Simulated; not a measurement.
Run report: Mo₅Si₃, single-point calculation

The run: single-point calculation of Mo₅Si₃ (16 atoms in the cell). Method and program: DFT PBE, scalar-relativistic, plane waves, PAW, no spin polarisation.

The structure derives from a Materials Project entry. It belongs to a series of runs on one base structure; here: structure listed in a database for this formula (P6_3/mcm, No. 193). Figures and captions count atoms from 1; the log counts them from 0 in places.

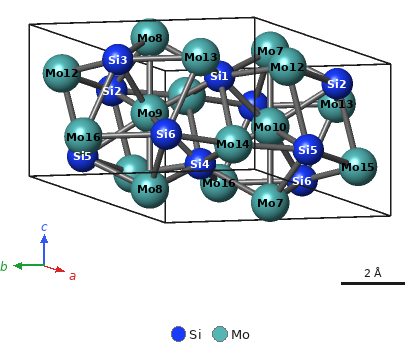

*The structure as given in the input (ball-and-stick view of the cell of the calculation, seen at an oblique angle; atoms are numbered from 1 in the order of the input).*

Summary

```json
{"quantity": "outcome", "value": "converged"}
{"quantity": "space group (tolerance 0.01 Å)", "value": "P6₃/mcm (193)"}
{"quantity": "electrons treated", "value": "164"}
{"quantity": "free energy", "value": "−53380.0358 eV"}
{"quantity": "Fermi energy", "value": "17.805 eV"}
{"quantity": "gap on the k-point mesh", "value": "none (metallic)"}
{"quantity": "pressure", "value": "−1.46 GPa"}
{"quantity": "largest force (length of the vector)", "value": "0.149 eV/Å"}
{"quantity": "hardware", "value": "1 thread of Intel Xeon (Granite Rapids), 192 GiB of memory available, shared host"}
{"quantity": "wall time", "value": "6.5 s"}
{"quantity": "peak memory", "value": "0.61 GiB"}
```

Input file
```yaml
crystal:
  lattice:
    - [7.319973225, 0.0, 0.0]
    - [-3.6599866125, 6.3392827679, 0.0]
    - [0.0, 0.0, 5.06771]
  atoms:
    - { symbol: Si, position: [0.3928635, 0.3928635, 0.75] }
    - { symbol: Si, position: [0.6071365, 0.0, 0.75] }
    - { symbol: Si, position: [0.0, 0.6071365, 0.75] }
    - { symbol: Si, position: [0.6071365, 0.6071365, 0.25] }
    - { symbol: Si, position: [0.3928635, 0.0, 0.25] }
    - { symbol: Si, position: [0.0, 0.3928635, 0.25] }
    - { symbol: Mo, position: [0.66666667, 0.33333333, 0.0] }
    - { symbol: Mo, position: [0.33333333, 0.66666667, 0.0] }
    - { symbol: Mo, position: [0.33333333, 0.66666667, 0.5] }
    - { symbol: Mo, position: [0.66666667, 0.33333333, 0.5] }
    - { symbol: Mo, position: [0.7601955, 0.7601955, 0.75] }
    - { symbol: Mo, position: [0.2398045, 0.0, 0.75] }
    - { symbol: Mo, position: [0.0, 0.2398045, 0.75] }
    - { symbol: Mo, position: [0.2398045, 0.2398045, 0.25] }
    - { symbol: Mo, position: [0.7601955, 0.0, 0.25] }
    - { symbol: Mo, position: [0.0, 0.7601955, 0.25] }
basis:
  ecutwfc: 420
kpoints:
  mp_grid: { grid: [3, 3, 4] }
hamiltonian:
  xc: pbe
scf:
  occupations: { method: gaussian, width: 0.1 }
  lower_state_search: "off"
output:
  forces: true
  stress: true
  eigenvalues: true
```

Launch command:
```bash
dft run input.yaml --threads 1 --pin off --max-ram 2560MiB --backend cpu --events-out ev --progress --plain --runs-dir out
```

Output
```
Engine: dft, x86_64-unknown-linux-gnu
Pseudopotentials: kind: paw
Pseudopotential: Si, paw, valence charge 4, recommended cutoff 420 eV (normal), Si.paw
Pseudopotential: Mo, paw, valence charge 14, recommended cutoff 420 eV (normal), Mo.paw
Functional definition: PBE
  parameter kappa = 0.804
  parameter beta = 0.06672455060314922
  exchange = pbe_x(kappa = kappa, mu = beta*pi^2/3)
  correlation = pbe_c(beta = beta)
Crystal: 16 atoms, lattice volume = 235.159 Å³
Basis set: ecut = 420 eV, 4577 PW (Γ), exchange–correlation on 100×100×72 points (8 copies of the dense FFT grid, shifted against one another)
Bands: 99, of which v1, the nominal top of the filled ones, is band 82 counted from 1 (81 counted from 0)
Symmetry: 24 space group operations
Space group: P63/mcm (ITA 193), of the structure as read, at distance tolerance 6.2e-5 Å
k-points: 9 of 36
Non-local potential: Si, projectors of the file, l = 0: 2, l = 1: 2, l = 2: 2
Non-local potential: Mo, projectors of the file, l = 0: 3, l = 1: 2, l = 2: 2, l = 3: 1
PAW form: soft (Blöchl's): semilocal exchange-correlation on the pseudo side does not see the compensation charge
PAW one-centre angular grid: Si, 110 points (default); XC on 64 Gauss nodes
PAW one-centre angular grid: Mo, 590 points (default); XC on 64 Gauss nodes
Initial density: superposition of atomic densities (neutral atoms: chi_scale 0, normalization atom), corrected by the library's trained network
Initial wavefunctions: pseudopotential atomic-orbital guess
Functional: x = pbe(κ = 0.804, μ = 0.2195149727645171), c = pbe(β = 0.06672455060314922)
SCF iter   1: F=—  HF=-53380.037306 eV  |F-HF|=—  |Δ(HF+E_count)|=         —  Δρ=4.58e-3  dr2=3.00e-2  ethr=1.77e-3  ⟨swp⟩=5.8  Hψ=3145  notcnv=0
preconditioner: auto → Kerker (q_TF=auto, 2.569 Å⁻¹)  [metal: Δε(μ)=0.020 eV  Ē_g=5.134 eV  σ=0.100 eV  W_gap=0.12  n_scr=58 (ndim 8)  ℏωp=22.2 eV  f_vac=0.000  D(μ)=12.03/eV (n_scr^D=124)]
SCF iter   2: F=—  HF=-53380.036758 eV  |F-HF|=—  |Δ(HF+E_count)|=   5.48e-4  Δρ=2.56e-3  dr2=1.00e-2  ethr=1.83e-5  ⟨swp⟩=2.0  Hψ=1395  notcnv=0
SCF iter   3: F=—  HF=-53380.035838 eV  |F-HF|=—  |Δ(HF+E_count)|=   9.20e-4  Δρ=3.19e-4  dr2=5.42e-4  ethr=6.11e-6  ⟨swp⟩=2.0  Hψ=1106  notcnv=0
SCF iter   4: F=—  HF=-53380.035800 eV  |F-HF|=—  |Δ(HF+E_count)|=   3.88e-5  Δρ=1.15e-4  dr2=9.00e-5  ethr=3.30e-7  ⟨swp⟩=2.4  Hψ=1150  notcnv=0
SCF iter   5: F=—  HF=-53380.035763 eV  |F-HF|=—  |Δ(HF+E_count)|=   3.70e-5  Δρ=2.51e-5  dr2=3.89e-6  ethr=5.48e-8  ⟨swp⟩=2.0  Hψ=1061  notcnv=0
SCF iter   6: F=—  HF=-53380.035762 eV  |F-HF|=—  |Δ(HF+E_count)|=   6.10e-7  Δρ=5.75e-6  dr2=1.93e-7  ethr=2.37e-9  ⟨swp⟩=2.0  Hψ=1131  notcnv=0
SCF iter   7: F=-53380.035762 eV  HF=-53380.035762 eV  |F-HF|=4.95e-10  |Δ(HF+E_count)|=   2.36e-8  Δρ=1.22e-6  dr2=2.75e-9  ethr=6.10e-11  ⟨swp⟩=8.8  Hψ=3408  notcnv=0
SCF 1 converged in 7 iterations: F = -53380.035762 eV  dr2 = 2.75e-9
  greatest PAW one-centre occupation: 0.998 electrons in one spin orbital (limit 2), on the Mo atom at site 9 (counted from 0), in its partial waves of l = 0
```

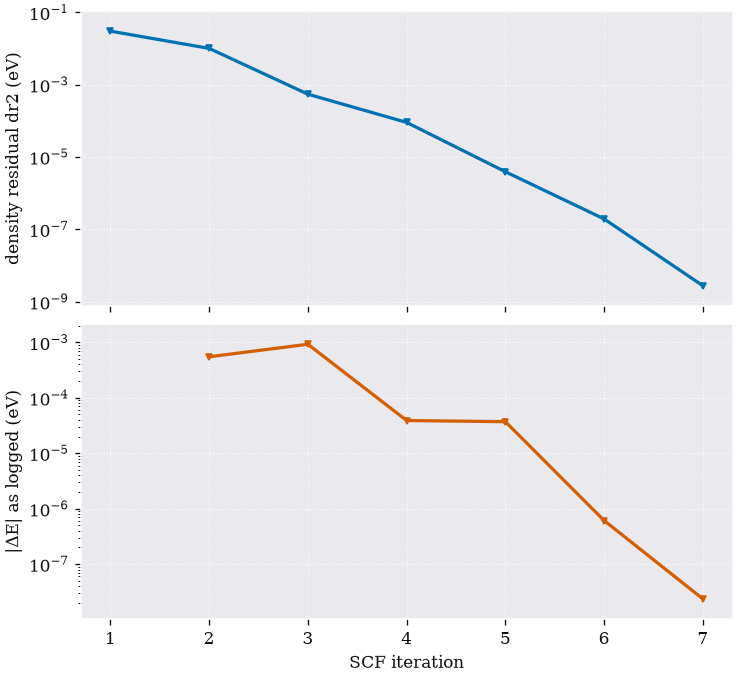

*Convergence of the self-consistent field: density residual dr2 and size of the energy change against the SCF iteration.*

The residual falls at every step.

```
SCF converged after 7 iterations
Free energy (F): -53380.035762 eV
Harris-Foulkes:  -53380.035762 eV  (|F-HF|=4.95e-10)
Internal energy: -53379.974066 eV  (E = F + TS)
E sigma→0 (E₀):  -53380.004914 eV
Entropy (-TS):   -0.061696 eV (-3.856 meV/atom)
Fermi energy:    17.805081 eV
--- Per-component energies (eV) ---
  E_band       = -717.879376
  E_kinetic    = 4676.168200
  E_local      = -9731.469919  (includes V_loc(G=0)·N_el)
  E_nonlocal   = 1579.893033
  E_hartree    = 3399.006448
  E_xc         = -2177.623769
  E_vxc        = -2586.347091  (∫ρ·V_xc dr)
  E_paw        = -35089.783698  (= ΣΔE_a)
  E_vpaw       = -1454.134841  (= ΣTr[D̂ρ^β])
  E_aug_tail   = 0.000410  (compensation charges beyond the density's cutoff)
  E_ewald      = -16036.164771
  E_smearing   = -0.061696  (= −TS)
  E_closure    = 0.000000  (closes the sum)
  Σ components = -53380.035762   (vs F -53380.035762, Δ=0.00e0)
--- Forces (eV/Å), atoms counted from 1 ---
  atom   1  Si    -0.00004779    -0.00008277     0.00000000
  atom   2  Si     0.00009557     0.00000000     0.00000000
  atom   3  Si    -0.00004779     0.00008277     0.00000000
  atom   4  Si     0.00004779     0.00008277     0.00000000
  atom   5  Si    -0.00009557    -0.00000000     0.00000000
  atom   6  Si     0.00004779    -0.00008277     0.00000000
  atom   7  Mo    -0.00000000    -0.00000000     0.00000000
  atom   8  Mo     0.00000000     0.00000000     0.00000000
  atom   9  Mo     0.00000000     0.00000000     0.00000000
  atom  10  Mo    -0.00000000    -0.00000000     0.00000000
  atom  11  Mo    -0.07432666    -0.12873755     0.00000000
  atom  12  Mo     0.14865331    -0.00000000     0.00000000
  atom  13  Mo    -0.07432666     0.12873755     0.00000000
  atom  14  Mo     0.07432666     0.12873755     0.00000000
  atom  15  Mo    -0.14865331     0.00000000     0.00000000
  atom  16  Mo     0.07432666    -0.12873755     0.00000000
  max |Σ_I F_I| component: 2.78e-17 eV/Å
--- Stress (GPa, compression-positive) ---
       -1.067888       0.000000       0.000000
        0.000000      -1.067888       0.000000
        0.000000       0.000000      -2.238173
  P = ⅓ Tr σ = -1.4580 GPa (-14.580 kbar)
--- Band table (eV; the first three rows and the last of 9) ---
  k-point 0: bands = ["-43.3251", "-43.3196", "-43.1387", "-43.1073", "-43.1073", "-43.0910", "-43.0813", "-43.0813", "-43.0617", "-43.0614", "-18.3545", "-18.3520", "-17.5481", "-17.5481", "-17.4794", "-17.4794", "-17.4033", "-17.3483", "-17.3162", "-17.3162", "-17.2537", "-17.2537", "-17.2523", "-17.2389", "-17.2389", "-17.2315", "-17.2245", "-17.2245", "-17.1503", "-17.1503", "-17.0821", "-17.0528", "-17.0528", "-17.0460", "-17.0460", "-17.0413", "-17.0413", "-17.0085", "-16.5593", "-16.5578", "6.5974", "8.5980", "8.5980", "9.6036", "9.6036", "10.0862", "11.4972", "12.0530", "12.2577", "12.2577", "12.5459", "12.5459", "12.9921", "13.4587", "13.4587", "13.9413", "13.9911", "13.9911", "14.3818", "14.3818", "14.5353", "14.6264", "14.8143", "14.8143", "15.0146", "15.0146", "15.0646", "15.0998", "15.1567", "15.1567", "15.6027", "16.1216", "16.1216", "16.2088", "16.7544", "16.7544", "17.1275", "17.3059", "17.5091", "17.5091", "17.5410", "18.2570", "18.2570", "18.5596", "18.5596", "18.7617", "18.7617", "18.8481", "18.8481", "19.7925", "19.7925", "19.8254", "19.8683", "19.8683", "19.9747", "20.0192", "20.0192", "20.0829", "20.0997"]
  k-point 1: bands = ["-43.2882", "-43.2826", "-43.1309", "-43.1112", "-43.1035", "-43.1035", "-43.1000", "-43.0879", "-43.0851", "-43.0851", "-18.1126", "-18.1099", "-17.5346", "-17.5346", "-17.4596", "-17.4596", "-17.3717", "-17.3495", "-17.3471", "-17.3471", "-17.3262", "-17.3262", "-17.2384", "-17.2166", "-17.1870", "-17.1870", "-17.1798", "-17.1798", "-17.1610", "-17.1610", "-17.1019", "-17.0703", "-17.0703", "-17.0573", "-17.0501", "-17.0501", "-17.0376", "-17.0376", "-16.8367", "-16.8357", "6.9740", "8.7993", "8.7993", "9.2587", "9.5953", "9.5953", "12.0103", "12.1435", "12.1435", "12.6818", "12.6818", "12.7963", "13.5076", "13.6556", "13.6556", "14.0471", "14.0471", "14.1542", "14.3170", "14.3977", "14.3977", "14.5095", "14.5095", "14.6938", "14.6938", "14.7330", "14.8751", "15.0837", "15.2387", "15.2387", "15.6513", "16.3673", "16.3673", "16.3834", "16.4455", "16.6886", "16.6886", "17.3929", "17.5593", "17.5593", "18.0674", "18.0674", "18.0842", "18.0842", "18.4151", "18.6093", "18.6093", "18.8857", "18.8857", "19.0533", "19.3439", "19.3439", "19.4576", "19.7438", "19.7438", "20.0797", "20.0797", "20.2172", "20.4747"]
  k-point 2: bands = ["-43.1983", "-43.1983", "-43.1922", "-43.1922", "-43.1117", "-43.1117", "-43.0943", "-43.0943", "-43.0943", "-43.0943", "-17.5214", "-17.5214", "-17.5082", "-17.5082", "-17.4887", "-17.4887", "-17.4887", "-17.4887", "-17.3483", "-17.3483", "-17.3483", "-17.3483", "-17.3174", "-17.3174", "-17.1987", "-17.1987", "-17.1987", "-17.1987", "-17.1649", "-17.1649", "-17.1433", "-17.1433", "-17.0883", "-17.0883", "-17.0883", "-17.0883", "-17.0536", "-17.0536", "-17.0536", "-17.0536", "7.9729", "7.9729", "9.2770", "9.2770", "9.2770", "9.2770", "12.4315", "12.4315", "12.4315", "12.4315", "13.1034", "13.1034", "13.7349", "13.7349", "13.8960", "13.8960", "13.8960", "13.8960", "14.5074", "14.5074", "14.5074", "14.5074", "14.6203", "14.6203", "14.7698", "14.7698", "14.7698", "14.7698", "15.1031", "15.1031", "16.3554", "16.3554", "16.5140", "16.5140", "16.5140", "16.5140", "16.7960", "16.7960", "17.8149", "17.8149", "17.8149", "17.8149", "18.1028", "18.1028", "18.1028", "18.1028", "18.4034", "18.4034", "18.9350", "18.9350", "18.9350", "18.9350", "19.3867", "19.3867", "19.9299", "19.9299", "19.9299", "19.9299", "20.4310"]
  k-point 8: bands = ["-43.1946", "-43.1946", "-43.1946", "-43.1946", "-43.1173", "-43.1173", "-43.0921", "-43.0921", "-43.0921", "-43.0921", "-17.5144", "-17.5144", "-17.5144", "-17.5144", "-17.4266", "-17.4266", "-17.4215", "-17.4215", "-17.4215", "-17.4215", "-17.3710", "-17.3710", "-17.3022", "-17.3022", "-17.2872", "-17.2872", "-17.2872", "-17.2872", "-17.1044", "-17.1044", "-17.1004", "-17.1004", "-17.0778", "-17.0778", "-17.0778", "-17.0778", "-17.0522", "-17.0522", "-17.0522", "-17.0522", "8.7454", "8.7454", "8.7454", "8.7454", "8.8345", "8.8345", "12.1640", "12.1640", "12.4891", "12.4891", "12.4891", "12.4891", "13.9416", "13.9416", "14.1206", "14.1206", "14.1206", "14.1206", "14.7186", "14.7186", "14.7186", "14.7186", "14.8513", "14.8513", "15.4693", "15.4693", "15.4693", "15.4693", "15.6225", "15.6225", "15.8267", "15.8267", "16.4041", "16.4041", "16.4041", "16.4041", "16.7183", "16.7183", "17.1525", "17.1525", "17.6699", "17.6699", "17.6699", "17.6699", "17.6845", "17.6845", "17.9047", "17.9047", "17.9047", "17.9047", "19.2948", "19.2948", "19.2948", "19.2948", "19.9945", "19.9945", "20.3208", "20.3208", "20.3208"]
```

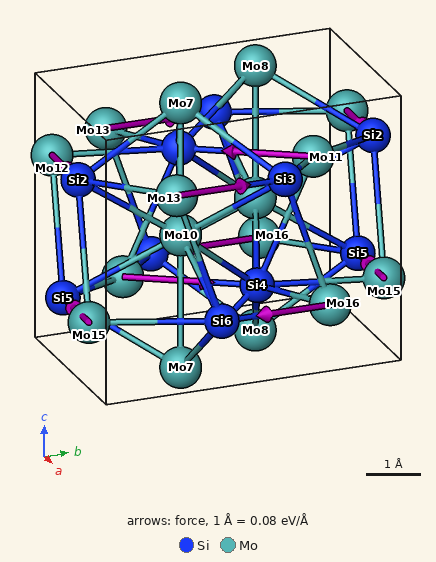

*Forces on the atoms as pink arrows (ball-and-stick view of the cell of the calculation, seen slightly off an axis; atoms are numbered from 1 in the order of the input).*

The largest act on Mo11, Mo12, Mo13, Mo14, Mo15, Mo16 (0.15 eV/Å). The geometry is not a stationary point of this energy.

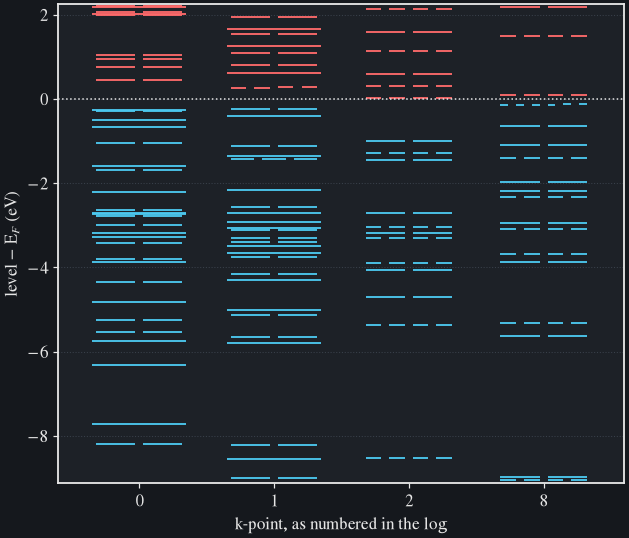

*Kohn–Sham levels near the Fermi level (dotted) at the few k-points that the log prints; levels within 0.02 eV of each other stand side by side.*

The system is metallic on the full mesh.
